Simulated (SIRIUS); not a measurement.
This input was run:

sirius.json:
```json
{
  "control": {
    "processing_unit": "cpu",
    "verbosity": 2,
    "num_bands_to_print": 15,
    "print_forces": true,
    "print_stress": true
  },
  "parameters": {
    "electronic_structure_method": "pseudopotential",
    "xc_functionals": ["XC_LDA_X", "XC_LDA_C_PW"],
    "gk_cutoff": 8.7,
    "pw_cutoff": 17.4,
    "ngridk": [3, 3, 3],
    "shiftk": [0, 0, 0],
    "smearing": "fermi_dirac",
    "smearing_width": 0.0018374661,
    "num_bands": 15,
    "num_mag_dims": 0,
    "num_dft_iter": 100,
    "energy_tol": 1e-08,
    "density_tol": 1e-06
  },
  "iterative_solver": {
    "type": "davidson",
    "min_tolerance": 1e-10
  },
  "mixer": {
    "type": "anderson",
    "beta": 0.7,
    "max_history": 8
  },
  "settings": {
    "tol_ne": 1e-10,
    "pseudo_grid_cutoff": 6.5
  },
  "unit_cell": {
    "lattice_vectors": [
      [0.0, 0.707106781187, 0.707106781187],
      [0.707106781187, 0.0, 0.707106781187],
      [0.707106781187, 0.707106781187, 0.0]
    ],
    "lattice_vectors_scale": 9.4412575124,
    "atom_coordinate_units": "lattice",
    "atom_types": ["I", "K"],
    "atom_files": {
      "K": "K.json",
      "I": "I.json"
    },
    "atoms": {
      "I": [
        [0.5, 0.5, 0.5]
      ],
      "K": [
        [0.0, 0.0, 0.0]
      ]
    }
  }
}
```

bands_input.json:
```json
{
  "control": {
    "processing_unit": "cpu",
    "verbosity": 1,
    "num_bands_to_print": 15,
    "print_forces": true,
    "print_stress": true
  },
  "parameters": {
    "electronic_structure_method": "pseudopotential",
    "xc_functionals": ["XC_LDA_X", "XC_LDA_C_PW"],
    "gk_cutoff": 8.7,
    "pw_cutoff": 17.4,
    "ngridk": [3, 3, 3],
    "shiftk": [0, 0, 0],
    "smearing": "fermi_dirac",
    "smearing_width": 0.0018374661,
    "num_bands": 15,
    "num_mag_dims": 0,
    "num_dft_iter": 100,
    "energy_tol": 1e-08,
    "density_tol": 1e-06
  },
  "iterative_solver": {
    "type": "davidson",
    "min_tolerance": 1e-10,
    "energy_tolerance": 1e-09,
    "num_steps": 60
  },
  "mixer": {
    "type": "anderson",
    "beta": 0.7,
    "max_history": 8
  },
  "settings": {
    "tol_ne": 1e-10,
    "pseudo_grid_cutoff": 6.5
  },
  "unit_cell": {
    "lattice_vectors": [
      [0.0, 0.707106781187, 0.707106781187],
      [0.707106781187, 0.0, 0.707106781187],
      [0.707106781187, 0.707106781187, 0.0]
    ],
    "lattice_vectors_scale": 9.4412575124,
    "atom_coordinate_units": "lattice",
    "atom_types": ["I", "K"],
    "atom_files": {
      "K": "K.json",
      "I": "I.json"
    },
    "atoms": {
      "I": [
        [0.5, 0.5, 0.5]
      ],
      "K": [
        [0.0, 0.0, 0.0]
      ]
    }
  },
  "kpoints_rel": {
    "G": [0.0, 0.0, 0.0],
    "X": [0.5, 0.0, 0.5],
    "W": [0.5, 0.25, 0.75],
    "K": [0.375, 0.375, 0.75],
    "L": [0.5, 0.5, 0.5],
    "U": [0.625, 0.25, 0.625]
  },
  "kpoints_path": ["G", "X", "W", "K", "G", "L", "U"]
}
```

System: rocksalt KI, space group Fm-3m (No. 225), 2 atoms in the primitive cell.

Level of theory: LDA, PseudoDojo 0.4.1 PBE standard (scalar relativistic), no spin polarisation, no spin-orbit coupling, 3×3×3 k mesh, 1030 eV cutoff; code SIRIUS 7.12.0.

What does the calculation give for the electronic structure? The path is Γ–X–W–K–Γ–L–U.

The bands leave a gap. The gap along this path is 3.57 eV and direct: both edges lie at Γ. Three bands meet at the valence-band top at Γ: it is triply degenerate (spin aside). The top valence band spans 0.6 eV and the lowest conduction band 2.6 eV. The direct gaps are 5.00 eV at X, 5.70 eV at U and 5.70 eV at K.

The k mesh is coarse (spacing up to 0.51 Å⁻¹), so the values aren't converged. The potentials were made for another functional. Spin-orbit coupling is left out, which matters for I. LDA, GGA and most meta-GGA functionals understate gaps.

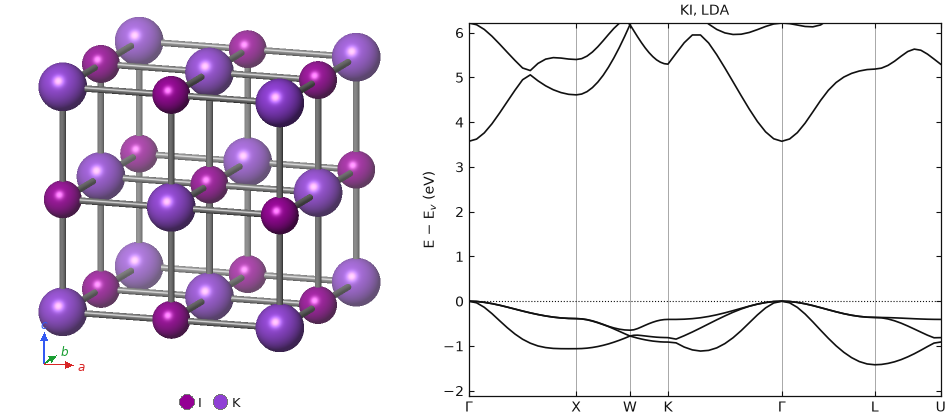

Band structure, beside the structure. Energies are counted from the top of the valence band. The path runs straight from each named point to the next.

Cost: the LDA band structure behind this (2 atoms in its input) needed 79 s (wall time) on 4 threads of Intel Xeon Platinum 8259CL (Skylake/Cascade Lake). The host was shared with other jobs.
